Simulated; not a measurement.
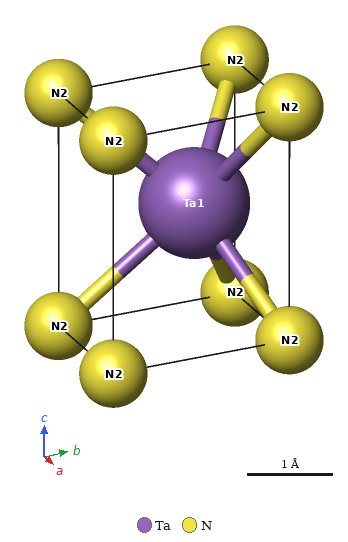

Figure 1. The starting structure (ball-and-stick view of the cell of the calculation, seen slightly off an axis; atoms are numbered from 1 in the order of the input). An atom can appear more than once, as a periodic image. Near neighbours in the periodic cell (some may lie outside the picture): Ta has 6 N at 2.17 Å and 8 Ta at 2.82 to 2.86 Å; N has 6 Ta at 2.17 Å.

**Run report: TaN, geometry relaxation**

TaN (P-6m2, 2 atoms in the cell), computed with DFT PBE, scalar-relativistic, plane waves, PAW, no spin polarisation.

The structure comes from a database or a generator, so it may or may not be a known phase. Figures and captions count atoms from 1; the log counts them from 0 in places.

### Output
```
Engine: dft, aarch64-unknown-linux-gnu
Pseudopotentials: kind: paw
Pseudopotential: Ta, paw, valence charge 13, recommended cutoff 420 eV (normal), Ta.paw
Pseudopotential: N, paw, valence charge 5, recommended cutoff 420 eV (normal), N.paw
Functional definition: PBE
  parameter kappa = 0.804
  parameter beta = 0.06672455060314922
  exchange = pbe_x(kappa = kappa, mu = beta*pi^2/3)
  correlation = pbe_c(beta = beta)
Crystal: 2 atoms, lattice volume = 19.876 Å³
Basis set: ecut = 420 eV, 405 PW (Γ), exchange–correlation on 40×40×40 points (8 copies of the dense FFT grid, shifted against one another)
Bands: 13, of which v1, the nominal top of the filled ones, is band 9 counted from 1 (8 counted from 0)
Symmetry: 12 space group operations
Space group: P-6m2 (ITA 187), of the structure as read, at distance tolerance 2.7e-5 Å
k-points: 671 of 11520 (time reversal used)
Non-local potential: Ta, projectors of the file, l = 0: 3, l = 1: 2, l = 2: 2, l = 3: 1
Non-local potential: N, projectors of the file, l = 0: 2, l = 1: 2, l = 2: 1
PAW form: soft (Blöchl's): semilocal exchange-correlation on the pseudo side does not see the compensation charge
PAW one-centre angular grid: Ta, 590 points (default); XC on 64 Gauss nodes
PAW one-centre angular grid: N, 110 points (default); XC on 64 Gauss nodes
Initial density: superposition of atomic densities (neutral atoms: chi_scale 0, normalization atom), corrected by the library's trained network
Initial wavefunctions: pseudopotential atomic-orbital guess
Functional: x = pbe(κ = 0.804, μ = 0.2195149727645171), c = pbe(β = 0.06672455060314922)
SCF iter   1: F=—  HF=-10318.309613 eV  |F-HF|=—  |Δ(HF+E_count)|=         —  Δρ=1.01e-2  dr2=1.25e-2  ethr=1.77e-3  ⟨swp⟩=5.7  Hψ=43958  notcnv=0
preconditioner: auto → none  [metal: Δε(μ)=0.015 eV  Ē_g=11.804 eV  σ=0.100 eV  W_gap=0.09  n_scr=8 (ndim 8)  ℏωp=26.3 eV  f_vac=0.000  D(μ)=0.07/eV (n_scr^D=0)  sad-step TF]
SCF iter   2: F=—  HF=-10318.310299 eV  |F-HF|=—  |Δ(HF+E_count)|=   6.86e-4  Δρ=6.33e-3  dr2=6.08e-3  ethr=6.97e-5  ⟨swp⟩=1.4  Hψ=14793  notcnv=0
SCF iter   3: F=—  HF=-10318.309631 eV  |F-HF|=—  |Δ(HF+E_count)|=   6.68e-4  Δρ=9.40e-4  dr2=6.14e-5  ethr=3.38e-5  ⟨swp⟩=2.5  Hψ=13171  notcnv=0
SCF iter   4: F=—  HF=-10318.309639 eV  |F-HF|=—  |Δ(HF+E_count)|=   8.84e-6  Δρ=1.58e-4  dr2=3.95e-6  ethr=3.41e-7  ⟨swp⟩=2.0  Hψ=14583  notcnv=0
SCF iter   5: F=—  HF=-10318.309638 eV  |F-HF|=—  |Δ(HF+E_count)|=   1.55e-6  Δρ=2.73e-5  dr2=1.01e-7  ethr=2.19e-8  ⟨swp⟩=2.2  Hψ=13879  notcnv=0
SCF iter   6: F=-10318.309638 eV  HF=-10318.309638 eV  |F-HF|=1.69e-10  |Δ(HF+E_count)|=   1.88e-8  Δρ=2.84e-6  dr2=5.27e-10  ethr=5.56e-10  ⟨swp⟩=9.4  Hψ=60118  notcnv=0
SCF 1 converged in 6 iterations: F = -10318.309638 eV  dr2 = 5.27e-10
  greatest PAW one-centre occupation: 0.999 electrons in one spin orbital (limit 2), on the Ta atom at site 0 (counted from 0), in its partial waves of l = 0
relax step   1: F+E_penalty+E_count = -10318.30963788 eV  Δ(F+E_penalty+E_count) = +0.000e0 eV  max|allowed force component| = 7.401e-17 eV/Å  Δτ_max = 0.0000 Å  P = +38.983 GPa  Ω = 19.876 Å³  fix = [volume]  reactions: volume +38.983 GPa  (6 SCF iters, dr2 threshold 1.00e-7 eV, accepted)
Initial density: handed on by an earlier stage of this run
Initial wavefunctions: those handed on with the density
iter 1 solved again at ethr=4.53e-7 eV; its pass at ethr=3.10e-3 eV (dr2=8.16e-5 eV) is discarded
SCF iter   1: F=—  HF=-10318.309414 eV  |F-HF|=—  |Δ(HF+E_count)|=         —  Δρ=8.29e-4  dr2=1.28e-4  ethr=4.53e-7  ⟨swp⟩=2.4  Hψ=55087  notcnv=0
preconditioner: auto → none  [metal: Δε(μ)=0.020 eV  Ē_g=11.840 eV  σ=0.100 eV  W_gap=0.11  n_scr=8 (ndim 8)  ℏωp=26.3 eV  f_vac=0.000  D(μ)=0.07/eV (n_scr^D=0)]
SCF iter   2: F=—  HF=-10318.309382 eV  |F-HF|=—  |Δ(HF+E_count)|=   3.22e-5  Δρ=2.76e-4  dr2=9.35e-6  ethr=4.53e-7  ⟨swp⟩=3.0  Hψ=14584  notcnv=0
iter 3 did not close the SCF: its close was put off for the readings that it lacked (scf_convergence_deferred on its scf_iter line)
SCF iter   3: F=-10318.309380 eV  HF=-10318.309380 eV  |F-HF|=1.12e-7  |Δ(HF+E_count)|=   1.84e-6  Δρ=5.63e-5  dr2=1.60e-7  ethr=5.19e-8  ⟨swp⟩=2.6  Hψ=13059  notcnv=0
iter 4 did not close the SCF: its close was put off for the readings that it lacked (scf_convergence_deferred on its scf_iter line)
SCF iter   4: F=-10318.309380 eV  HF=-10318.309380 eV  |F-HF|=6.33e-10  |Δ(HF+E_count)|=   1.31e-7  Δρ=3.58e-6  dr2=8.25e-10  ethr=8.87e-10  ⟨swp⟩=2.4  Hψ=13132  notcnv=0
iter 5 did not close the SCF: its close was put off for the readings that it lacked (scf_convergence_deferred on its scf_iter line)
SCF iter   5: F=-10318.309380 eV  HF=-10318.309380 eV  |F-HF|=1.82e-12  |Δ(HF+E_count)|=  8.48e-10  Δρ=3.55e-7  dr2=7.21e-12  ethr=4.58e-12  ⟨swp⟩=2.2  Hψ=13632  notcnv=0
SCF iter   6: F=-10318.309380 eV  HF=-10318.309380 eV  |F-HF|=1.82e-12  |Δ(HF+E_count)|=  1.82e-12  Δρ=4.82e-8  dr2=2.66e-13  ethr=1.00e-12  ⟨swp⟩=4.4  Hψ=36280  notcnv=0
SCF 2 converged in 6 iterations: F = -10318.309380 eV  dr2 = 2.66e-13
relax step   2: F+E_penalty+E_count = -10318.30938008 eV  Δ(F+E_penalty+E_count) = +2.578e-4 eV  max|allowed force component| = 8.327e-17 eV/Å  Δτ_max = 0.0000 Å  P = +38.804 GPa  Ω = 19.876 Å³  energy of the carried Pulay correction = +2.291e-7 eV  fix = [volume]  (6 SCF iters, dr2 threshold 2.00e-7 eV, rejected (line search))
iter 1 solved again at ethr=1.76e-7 eV; its pass at ethr=3.10e-3 eV (dr2=3.17e-5 eV) is discarded
SCF iter   1: F=—  HF=-10318.309775 eV  |F-HF|=—  |Δ(HF+E_count)|=         —  Δρ=5.23e-4  dr2=5.08e-5  ethr=1.76e-7  ⟨swp⟩=2.3  Hψ=53883  notcnv=0
preconditioner: auto → none  [metal: Δε(μ)=0.016 eV  Ē_g=11.846 eV  σ=0.100 eV  W_gap=0.09  n_scr=8 (ndim 8)  ℏωp=26.3 eV  f_vac=0.000  D(μ)=0.07/eV (n_scr^D=0)]
SCF iter   2: F=—  HF=-10318.309771 eV  |F-HF|=—  |Δ(HF+E_count)|=   4.08e-6  Δρ=1.74e-4  dr2=3.68e-6  ethr=1.76e-7  ⟨swp⟩=3.0  Hψ=14668  notcnv=0
SCF iter   3: F=—  HF=-10318.309770 eV  |F-HF|=—  |Δ(HF+E_count)|=   7.29e-7  Δρ=3.55e-5  dr2=6.31e-8  ethr=2.05e-8  ⟨swp⟩=2.6  Hψ=13065  notcnv=0
SCF iter   4: F=—  HF=-10318.309770 eV  |F-HF|=—  |Δ(HF+E_count)|=   3.41e-8  Δρ=2.26e-6  dr2=3.38e-10  ethr=3.50e-10  ⟨swp⟩=2.4  Hψ=13185  notcnv=0
iter 5 did not close the SCF: its close was put off for the readings that it lacked (scf_convergence_deferred on its scf_iter line)
SCF iter   5: F=-10318.309770 eV  HF=-10318.309770 eV  |F-HF|=9.09e-12  |Δ(HF+E_count)|=  3.49e-10  Δρ=2.41e-7  dr2=3.69e-12  ethr=1.88e-12  ⟨swp⟩=2.1  Hψ=13302  notcnv=0
SCF iter   6: F=-10318.309770 eV  HF=-10318.309770 eV  |F-HF|=1.09e-11  |Δ(HF+E_count)|=  1.46e-11  Δρ=3.76e-8  dr2=1.56e-13  ethr=1.00e-12  ⟨swp⟩=4.1  Hψ=35830  notcnv=0
SCF 3 converged in 6 iterations: F = -10318.309770 eV  dr2 = 1.56e-13
relax step   3: F+E_penalty+E_count = -10318.30977016 eV  Δ(F+E_penalty+E_count) = -1.323e-4 eV  max|allowed force component| = 3.701e-17 eV/Å  Δτ_max = 0.0000 Å  P = +38.915 GPa  Ω = 19.876 Å³  energy of the carried Pulay correction = +8.443e-8 eV  fix = [volume]  reactions: volume +38.915 GPa  (6 SCF iters, accepted)
Initial wavefunctions: pseudopotential atomic-orbital guess (no wavefunctions were taken with the density)
iter 1 solved again at ethr=1.20e-7 eV; its pass at ethr=3.10e-3 eV (dr2=2.16e-5 eV) is discarded
SCF iter   1: F=—  HF=-10318.309749 eV  |F-HF|=—  |Δ(HF+E_count)|=         —  Δρ=1.41e-4  dr2=8.24e-8  ethr=1.20e-7  ⟨swp⟩=3.2  Hψ=69249  notcnv=0
SCF iter   2: F=—  HF=-10318.309770 eV  |F-HF|=—  |Δ(HF+E_count)|=   2.07e-5  Δρ=7.05e-5  dr2=2.06e-8  ethr=4.58e-10  ⟨swp⟩=2.0  Hψ=12761  notcnv=0
SCF iter   3: F=—  HF=-10318.309772 eV  |F-HF|=—  |Δ(HF+E_count)|=   2.13e-6  Δρ=1.06e-6  dr2=1.82e-10  ethr=1.14e-10  ⟨swp⟩=1.0  Hψ=8723  notcnv=0
iter 4 did not close the SCF: its close was put off for the readings that it lacked (scf_convergence_deferred on its scf_iter line)
SCF iter   4: F=-10318.309772 eV  HF=-10318.309772 eV  |F-HF|=9.09e-12  |Δ(HF+E_count)|=  6.37e-11  Δρ=3.12e-7  dr2=1.68e-11  ethr=1.01e-12  ⟨swp⟩=2.1  Hψ=12339  notcnv=0
iter 5 did not close the SCF: its close was put off for the readings that it lacked (scf_convergence_deferred on its scf_iter line)
SCF iter   5: F=-10318.309772 eV  HF=-10318.309772 eV  |F-HF|=3.64e-12  |Δ(HF+E_count)|=  3.64e-12  Δρ=6.00e-8  dr2=4.12e-13  ethr=1.00e-12  ⟨swp⟩=1.0  Hψ=8723  notcnv=0
iter 6 did not close the SCF: its close was put off for the readings that it lacked (scf_convergence_deferred on its scf_iter line)
SCF iter   6: F=-10318.309772 eV  HF=-10318.309772 eV  |F-HF|=5.46e-12  |Δ(HF+E_count)|=  9.09e-12  Δρ=9.22e-9  dr2=9.71e-15  ethr=1.00e-12  ⟨swp⟩=1.0  Hψ=8723  notcnv=0
iter 7 did not close the SCF: its close was put off for the readings that it lacked (scf_convergence_deferred on its scf_iter line)
SCF iter   7: F=-10318.309772 eV  HF=-10318.309772 eV  |F-HF|=1.82e-12  |Δ(HF+E_count)|=    0.00e0  Δρ=1.75e-9  dr2=6.83e-16  ethr=1.00e-12  ⟨swp⟩=1.0  Hψ=8723  notcnv=0
SCF iter   8: F=-10318.309772 eV  HF=-10318.309772 eV  |F-HF|=9.09e-12  |Δ(HF+E_count)|=  5.46e-12  Δρ=8.24e-10  dr2=1.15e-16  ethr=1.00e-12  ⟨swp⟩=2.9  Hψ=26340  notcnv=0
SCF 4 converged in 8 iterations: F = -10318.309772 eV  dr2 = 1.15e-16
relax step   4: F+E_penalty+E_count = -10318.30977170 eV  Δ(F+E_penalty+E_count) = -1.538e-6 eV  max|allowed force component| = 1.295e-16 eV/Å  Δτ_max = 0.0000 Å  P = +38.915 GPa  Ω = 19.876 Å³  fix = [volume]  reactions: volume +38.915 GPa  stress off target by 4.45e-3 GPa on what of the cell is left free  SCF on the basis re-selected at this cell (its energy is not comparable with the rows above)  (8 SCF iters)
```

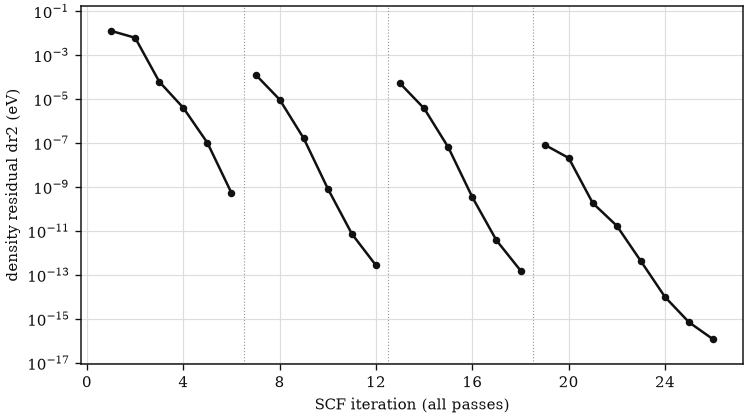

Figure 2. Convergence of the self-consistent field: density residual dr2 against the SCF iteration. The dotted lines part the SCF passes of the relaxation: geometry steps, rejected trials and re-solves on a re-selected basis. The passes take 6, 6, 6 and 8 iterations.

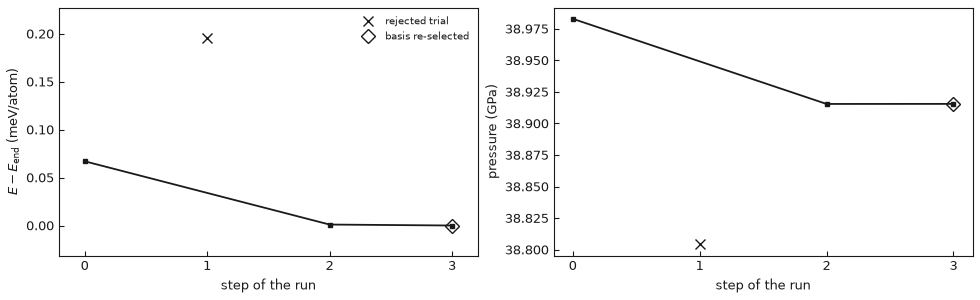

Figure 3. Progress of the relaxation, step by step (the first geometry is step 0 here and step 1 in the log). After 2 geometry steps the energy has fallen by 0.1 meV per atom. All forces vanish by symmetry, so only the cell relaxes. The pressure goes from 38.98 to 38.92 GPa. The line search rejected the trial step at point 1 (counted from 0) and went back. No atom moves by more than 0.005 Å relative to the cell. The space group stays P-6m2 (No. 187). A last SCF at the same geometry on a re-selected plane-wave basis shifts the energy by next to nothing (0.0 meV per atom).

```
basis re-selected at this cell: Δ(F+E_penalty+E_count) = -1.538e-6 eV, ΔP = +0.000 GPa vs the last step (what re-selecting the basis moved, of the pressure what is left beyond the Pulay correction that the steps carried, after the strain that the cell walked since its last selection, with what the two solves' SCF thresholds leave and, on support functions, any second-order correction that the steps lacked; it is no measure of the basis error at this ecutwfc). This SCF's stress stands 4.45e-3 GPa from its target on what of the cell is left free (relax.cell.stress_tol is 1.00e-1 GPa) and its largest allowed force component is 1.30e-16 eV/Å (relax.f_tol is 1.00e-2 eV/Å): within both
SCF converged after 8 iterations
Free energy (F): -10318.309772 eV
Harris-Foulkes:  -10318.309772 eV  (|F-HF|=9.09e-12)
Internal energy: -10318.309441 eV  (E = F + TS)
E sigma→0 (E₀):  -10318.309606 eV
Entropy (-TS):   -0.000331 eV (-0.165 meV/atom)
Fermi energy:    22.086582 eV
--- Per-component energies (eV) ---
  E_band       = -20.188627
  E_kinetic    = 506.589282
  E_local      = -548.359295  (includes V_loc(G=0)·N_el)
  E_nonlocal   = 61.142851
  E_hartree    = 189.822533
  E_xc         = -282.035345
  E_vxc        = -285.134240  (∫ρ·V_xc dr)
  E_paw        = -8525.380291  (= ΣΔE_a)
  E_vpaw       = -134.072576  (= ΣTr[D̂ρ^β])
  E_aug_tail   = 0.000285  (compensation charges beyond the density's cutoff)
  E_ewald      = -1720.089461
  E_smearing   = -0.000331  (= −TS)
  E_closure    = 0.000000  (closes the sum)
  Σ components = -10318.309772   (vs F -10318.309772, Δ=0.00e0)
--- Forces (eV/Å), atoms counted from 1 ---
  atom   1  Ta    -0.00000000     0.00000000     0.00000000
  atom   2  N     -0.00000000     0.00000000     0.00000000
  max |Σ_I F_I| component: 3.52e-16 eV/Å
--- Stress (GPa, compression-positive) ---
       38.913270      -0.000000       0.000000
       -0.000000      38.913270       0.000000
        0.000000       0.000000      38.919943
  P = ⅓ Tr σ = 38.9155 GPa (389.155 kbar)
--- Band table (eV; the first three rows and the last of 671) ---
  k-point 0: bands = ["-46.1220", "-12.4767", "-12.1383", "-12.1383", "3.7417", "17.2251", "17.2251", "17.5006", "19.0389", "24.9786", "26.0267", "26.0267", "26.5938"]
  k-point 1: bands = ["-46.1203", "-12.5089", "-12.1358", "-12.1358", "3.8029", "17.2477", "17.2477", "17.3109", "19.2019", "25.0652", "25.5601", "25.5601", "26.9590"]
  k-point 2: bands = ["-46.1154", "-12.6015", "-12.1285", "-12.1285", "3.9821", "16.8445", "17.3135", "17.3135", "19.6069", "24.8637", "24.8637", "25.3098", "27.3460"]
  k-point 670: bands = ["-45.9286", "-13.2452", "-12.9728", "-12.8713", "5.8727", "13.1829", "15.2675", "18.1472", "21.7828", "27.3365", "27.7548", "29.5601", "30.4336"]
--- Relaxed structure (3 steps of the walk, 2 accepted, 1 SCFs on fresh bases) ---
  F+E_penalty+E_count = -10318.30977170 eV   max|allowed force component| = 1.295e-16 eV/Å   (the final SCF, on the basis selected at the relaxed cell)
  cell:  # Å, volume = 19.8765 Å³
    - [2.853319345325894, -2.884766578139851e-11, 0.0]
    - [-1.4266596726379643, 2.471047038176232, 0.0]
    - [0.0, 0.0, 2.8190829515977702]
  atoms:
    - { symbol: Ta, position: [0.3333333333333333, 0.6666666666666666, 0.49999999999999994] }
    - { symbol: N, position: [1.5407439555097887e-33, -2.7755575615628914e-17, 0.0] }
```

### Trajectory as extended XYZ (Å, eV, eV/Å), 4 frames, from step=1 to step=4
```
2
Lattice="2.8553 0.0000 0.0000 -1.4276 2.4727 0.0000 0.0000 0.0000 2.8152" Properties=species:S:1:pos:R:3:forces:R:3 step=1 energy=-10318.30964 pressure_GPa=38.98
Ta    0.0000    1.6485    1.4076    0.0000   0.0000   0.0000
N     0.0000    0.0000    0.0000    0.0000   0.0000   0.0000
2
Lattice="2.8500 0.0000 0.0000 -1.4250 2.4681 0.0000 0.0000 0.0000 2.8257" Properties=species:S:1:pos:R:3:forces:R:3 step=2 energy=-10318.30938 pressure_GPa=38.80 accepted=F
Ta    0.0000    1.6454    1.4129    0.0000   0.0000   0.0000
N     0.0000    0.0000    0.0000    0.0000   0.0000   0.0000
2
Lattice="2.8533 0.0000 0.0000 -1.4267 2.4710 0.0000 0.0000 0.0000 2.8191" Properties=species:S:1:pos:R:3:forces:R:3 step=3 energy=-10318.30977 pressure_GPa=38.92
Ta    0.0000    1.6474    1.4095    0.0000   0.0000   0.0000
N     0.0000    0.0000    0.0000    0.0000   0.0000   0.0000
2
Lattice="2.8533 0.0000 0.0000 -1.4267 2.4710 0.0000 0.0000 0.0000 2.8191" Properties=species:S:1:pos:R:3:forces:R:3 step=4 energy=-10318.30977 pressure_GPa=38.92
Ta    0.0000    1.6474    1.4095    0.0000   0.0000   0.0000
N     0.0000    0.0000    0.0000    0.0000   0.0000   0.0000
```

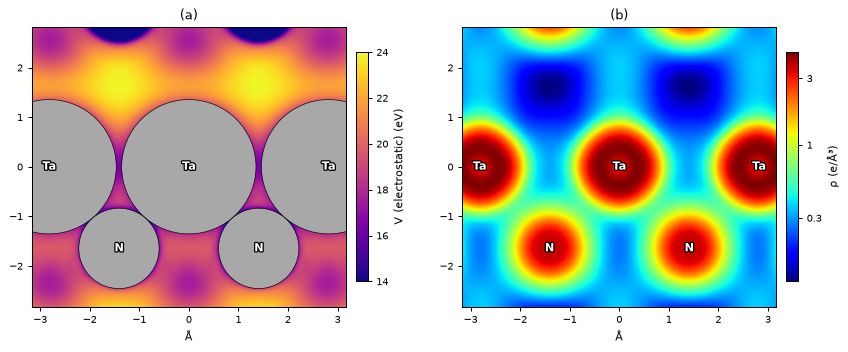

Figure 4. (a) electrostatic potential energy of an electron; (b) valence charge density (pseudo) on the (110) plane of the conventional cell. Grey discs, where drawn, cover atomic cores. Atoms in the plane: Ta and N. Ta–N (2.17 Å): ρ is about 0.61 e/Å³ halfway. Ta–Ta (2.82 Å): ρ is about 0.32 e/Å³ halfway. Away from the nuclei the density in this plane falls to 0.11 e/Å³ at its lowest. Outside the cores the potential energy rises away from the atoms and is highest about 1.6 Å from the nearest atoms; outside the discs it spans about 9 eV, and its zero is arbitrary. The plotted fields are those of the smooth pseudo-waves, so they aren't physical inside the PAW spheres.

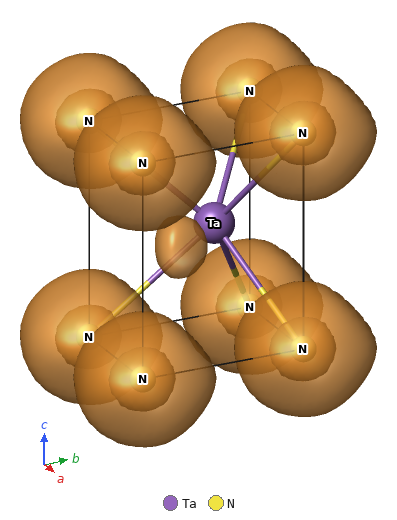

Figure 5. Isosurface of the electron localisation function at 0.65 (orange), seen slightly off an axis. Core shells and regions of very low density are left out. Sticks mark near contacts. The outline is the cell set on symmetry axes. Values along some short contacts: Ta–N (2.17 Å): the ELF is about 0.20 at the midpoint (a polar contact without a shared pair, in a metal). Ta–Ta (2.82 Å): the ELF is about 0.25 at the midpoint (no localised pair between them).

This output came from the following input.

### Input file
```yaml
crystal:
  lattice:
    - [2.8552814653, 0.0, 0.0]
    - [-1.4276407326, 2.4727462839, 0.0]
    - [0.0, 0.0, 2.8152097934]
  atoms:
    - { symbol: Ta, position: [0.3333333333, 0.6666666667, 0.5] }
    - { symbol: "N", position: [0.0, 0.0, 0.0] }
basis:
  ecutwfc: 420
kpoints:
  mp_grid: { grid: [24, 24, 20] }
hamiltonian:
  xc: pbe
scf:
  occupations: { method: gaussian, width: 0.1 }
output:
  forces: true
  stress: true
  eigenvalues: true
  write_density: true
  write_potential: true
  elf: true
  volumetric_format: npy
relax:
  adjacent_minimum: "off"
  f_tol: 0.01
  max_steps: 30
  cell: { stress_tol: 0.1, fix: [volume] }
```

Launch command:
```bash
dft run input.yaml --threads 1 --pin off --max-ram 2560MiB --backend cpu --events-out ev --progress --plain --runs-dir out
```

### Key numbers

| quantity | value |
| --- | --- |
| outcome | converged |
| space group (tolerance 0.01 Å) | P-6m2 (187) |
| electrons treated | 18 |
| free energy | −10318.3098 eV |
| Fermi energy | 22.087 eV |
| gap on the k-point mesh | none (metallic) |
| pressure | 38.92 GPa |
| final volume | 19.88 Å³ |
| largest force (length of the vector) at the end | under 0.001 eV/Å |
| final cell | a = 2.853 Å, b = 2.853 Å, c = 2.819 Å, α = 90.00°, β = 90.00°, γ = 120.00° |
| hardware | 1 thread of Arm Neoverse V1, 24 GiB of memory available, shared host |
| wall time | 90 s |
| peak memory | 0.52 GiB |

### Remarks

Spin–orbit coupling is left out, which matters for Ta. The cell is under a pressure of 39 GPa at this level, so it is not at its volume of zero pressure.
